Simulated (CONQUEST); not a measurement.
**Energy of ZrS2 along an even scaling of the cell**

System: ZrS2 (P-3m1, 6 atoms in the cell).
Method: Kohn-Sham DFT of a periodic cell, PBEsol, PseudoDojo NC PBEsol, no spin polarisation (CONQUEST 1.3).

The 7 runs differ only in the geometry, by an even scaling of the cell at fixed fractional positions. The structure derives from a Materials Project entry.

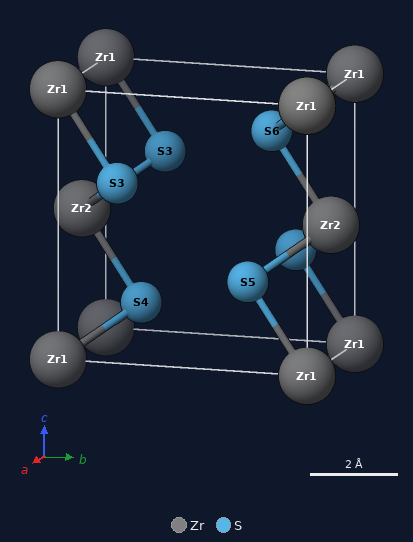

Figure 1. The structure of run 4 (ball-and-stick view of the cell of the calculation, seen slightly off an axis; atoms are numbered from 1 in the order of the input). An atom can appear more than once, as a periodic image.

## Input of run 4
```
IO.Title ZrS2
IO.Coordinates coords.dat
IO.FractionalAtomicCoords T
IO.Iprint 2
IO.Iprint_init 1
General.NumberOfSpecies 2
General.PseudopotentialType hamann
AtomMove.TypeOfRun static
AtomMove.FullStress T
Grid.PointsAlongX 36
Grid.PointsAlongY 60
Grid.PointsAlongZ 60
DM.SolutionMethod diagon
Diag.MPMesh T
Diag.GammaCentred T
Diag.MPMeshX 7
Diag.MPMeshY 5
Diag.MPMeshZ 4
Diag.kT 0.00183747
minE.SCTolerance 1e-6
SC.MaxIters 100
IO.AtomChargeOutput T
%block ChemicalSpeciesLabel
1 91.220 Zr
2 32.070 S
%endblock
```

Command:
```bash
OMP_NUM_THREADS=1 Conquest
```

Lattice vectors (Å) and fractional positions of run 4:
```
   3.691383    0.000000    0.000000
   0.000000    6.041077    0.000000
   0.000000    0.000000    6.393662
Zr  0.000000  0.000000  0.000000
Zr  0.500000  0.000000  0.500000
S   0.000000  0.237910  0.666667
S   0.500000  0.237910  0.166667
S   0.000000  0.762090  0.333333
S   0.500000  0.762090  0.833333
```

Run 5 has the same physical settings and fractional positions; its lattice vectors (Å) are:
```
   3.715830    0.000000    0.000000
   0.000000    6.081085    0.000000
   0.000000    0.000000    6.436005
```

## Results, with one run withheld

```tsv
run	volume per atom (Å³)	free energy per atom, from the lowest run given (meV)	pressure (GPa)	gap on the mesh (eV)
1	22.337	9.82	3.86	0.78
2	22.813	1.78	1.62	0.80
3	23.288	0.00	−0.42	0.82
4	23.763	3.97	−2.25	0.83
5	24.238	?	?	?
6	24.714	26.56	−5.30	0.85
7	25.189	44.28	−6.61	0.86
```

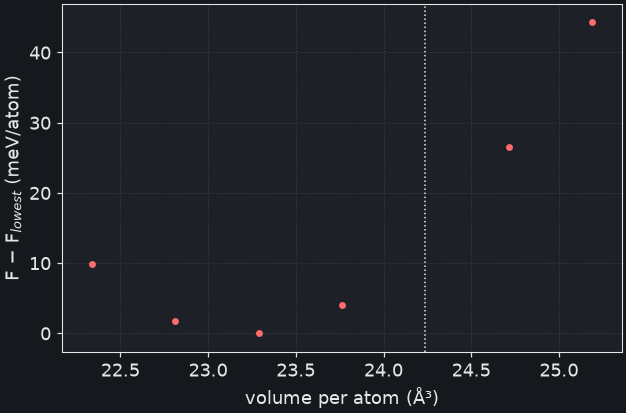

Figure 2. Free energy per atom of the runs given; the dotted line marks run 5.

What should run 5 give?

A cubic polynomial in V^(−2/3) (the Birch–Murnaghan form), fitted to the 6 runs given, misses them by at most 0.03 meV per atom. With x = V^(−2/3) − 0.12137 Å⁻², it reads F = 2.5347 − 3279.4 x + 1.0206e+06 x² + 8.2702e+05 x³ (meV per atom). At run 5 it gives 12.95 meV per atom, and the run itself gives 13.03. The slope of the fit gives a pressure −dF/dV of −3.84 GPa there, and the run prints −3.88 GPa. The fit has its minimum at 23.189 Å³ per atom, where V d²F/dV² gives 95.2 GPa. Cell shape and fractional positions are held, so this is the stiffness under even scaling; the relaxed bulk modulus wasn't computed and can be far lower in a crystal of layers, chains or molecules like this one. The gap on the mesh goes, without turning, from 0.78 eV in run 1 to 0.86 eV in run 7; run 5 has 0.84 eV. These are gaps of this functional on this mesh, which can miss the band edges; they aren't the measured gap.

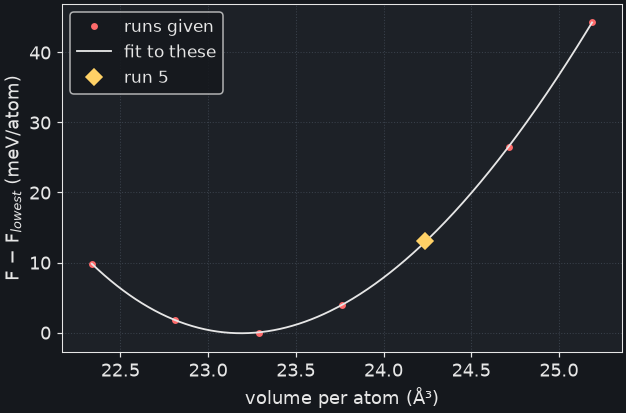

Figure 3. The fit and the withheld run.

## Some lines of the output (run 5)
```
[...]
          DFT Total Energy                 :      -145.524489662262255 Ha
          Free Energy (E-TS)               :      -145.546370543205882 Ha
          DFT Total Energy                 :      -145.544629406828733 Ha
          Free Energy (E-TS)               :      -145.545983488474178 Ha
          DFT Total Energy                 :      -145.545915242295024 Ha
          Free Energy (E-TS)               :      -145.545963325881132 Ha
          DFT Total Energy                 :      -145.545945929655772 Ha
          Free Energy (E-TS)               :      -145.545959410901276 Ha
          DFT Total Energy                 :      -145.545958777349568 Ha
          Free Energy (E-TS)               :      -145.545959399129146 Ha
          DFT Total Energy                 :      -145.545958961748255 Ha
      | Free Energy as E-TS      =      -145.545959399129146 Ha
      |* DFT total energy        =      -145.545958961748255 Ha
    force: Average pressure:     -3.88386473 GPa
```

Notes: With a small basis of atomic orbitals these values can differ much from converged plane-wave results.

Time and hardware: 7 timed runs behind this (PBEsol equation of state) took 2.5 to 2.8 min of wall time each (median 2.6 min), on one thread of Intel Xeon at 2.5 GHz (Skylake/Cascade Lake). The hosts were shared, so the times are rough.
